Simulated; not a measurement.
```
CELL_PARAMETERS angstrom
2.73780 -2.73780 0.00000
2.73780 2.73780 0.00000
0.00000 0.00000 4.66440
ATOMIC_POSITIONS crystal
Zr 0.00000 0.00000 0.00000
Zr 0.50000 0.50000 0.50000
O 0.00000 0.50000 0.25000
O 0.50000 0.00000 0.75000
O 0.50000 0.00000 0.25000
O 0.00000 0.50000 0.75000
```

Space group I4/mmm; changed on purpose from its base cell (strain +0.080 along x and y, -0.080 along z, atoms carried along); computed pressure about −12 GPa in this cell.

These are results of an electronic-structure code, DFT r2SCAN, scalar-relativistic, plane waves, PAW, not measurements.

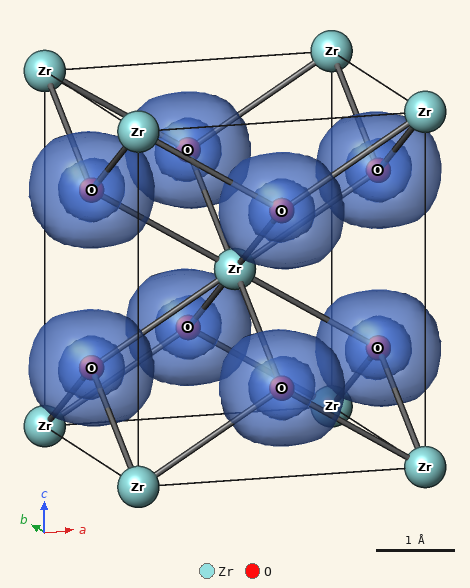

ZrO₂. Isosurface of the electron localisation function at 0.75 (blue), seen slightly off an axis. Only the valence region is drawn (cores and ρ < 0.01 e/Å³ removed). Sticks mark near contacts.

Q: Describe the localisation domains.

A: The surface consists of four regions wrapped around O (the valence shell of each), counted in one cell of 6 atoms. Regions shared between cells count once.

Values along some short contacts:
Zr–O (2.26 Å): the ELF peaks at about 0.85 in the valence shell of O, 0.6 Å from its nucleus, and drops to about 0.15 between the two atoms; no shared electron pair shows on this line.

Q: Metal or insulator at this level of theory?

A: It is gapped, with a Kohn–Sham gap of 1.5 eV on the k-point mesh, an upper bound to the gap of this method.

The r2SCAN single point behind this (3 atoms in its input) took 4.3 s (wall time) on one thread of Intel Xeon 6975P-C (Granite Rapids), with a peak memory of 0.47 GiB. Command: `dft run input.yaml --threads 1 --pin off --max-ram 2560MiB --backend cpu --events-out ev --progress --plain --runs-dir out`. The host was shared with other jobs. The program was a development build.
